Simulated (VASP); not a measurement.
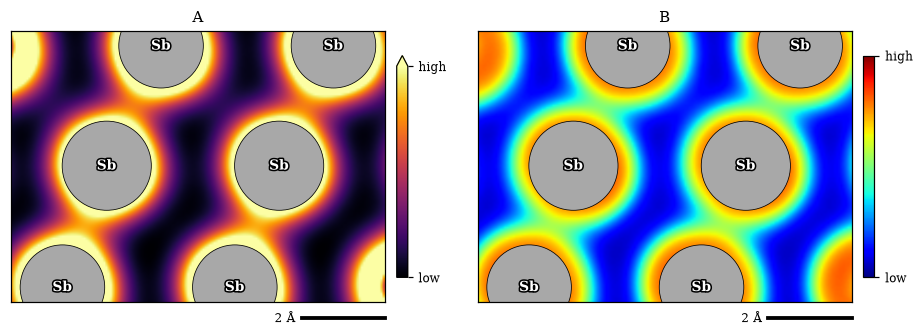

GaSb: 2 fields on the (100) plane of the conventional cell, with unlabelled colour scales. Grey discs cover the atomic cores.

Space group P1; a cell that goes back to a database of computed crystals (as listed there, or changed since), not necessarily the ambient phase; not relaxed (largest force 1.8 eV/Å).

Theory: Kohn-Sham DFT of a periodic cell, revPBE with D4, VASP PAW PBE potentials, recommended in VASP.

### Match the panels to the quantities (electron localisation function and valence pseudo-density).

Panel A: valence pseudo-density. Panel B: electron localisation function. From the grid: Sb–Sb (3.11 Å): ρ at the midpoint is about 0.23 e/Å³; the ELF is about 0.55 at the midpoint.

Timing: the VASP run behind this (4 atoms in its input) took 2.4 min on one MPI rank of Intel Xeon Platinum 8488C (Sapphire Rapids). Command: `mpirun -np 1 vasp_std > vasp.out`. The host was shared with other jobs, which can slow a run.
